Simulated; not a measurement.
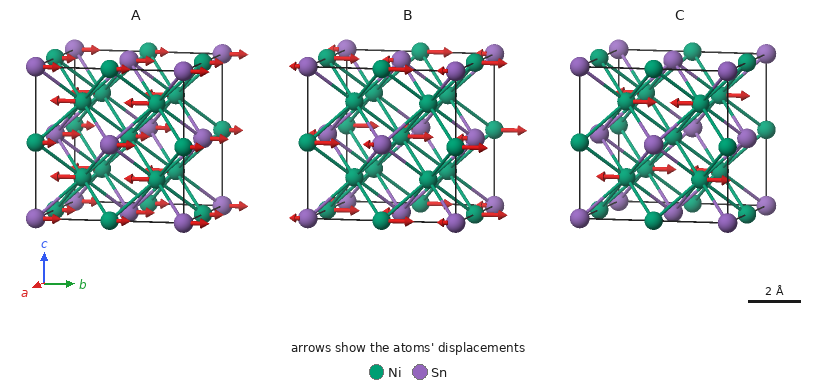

Modes of crystalline Ni3Sn, space group Fm-3m (No. 225), at the zone centre (one member of each degenerate set). Displacements are drawn as red arrows; their common scale and sign are arbitrary. Style: ball-and-stick. Shown: the conventional cell (4 times the calculation's cell), slightly off an axis. Lengths and directions refer to the drawn axes.

Theory: DFT PBE, scalar-relativistic, plane waves, PAW.

The frequencies depend somewhat on the k-mesh and the smearing.

**Which are infrared-active and which Raman-active?**

A is T₁u, infrared-active by symmetry (222 cm⁻¹). B is T₁u, infrared-active by symmetry (165 cm⁻¹). C is T₂g, Raman-active by symmetry (154 cm⁻¹). The crystal has a centre of inversion, so no mode is both. In a metal the free carriers screen the infrared response.

Run time: the PBE phonon run behind this needed 1.8 min (wall time) on 2 threads of Intel Xeon at 2.7 GHz, with a peak memory of 1.4 GiB. The host was shared, and the program was a development build.
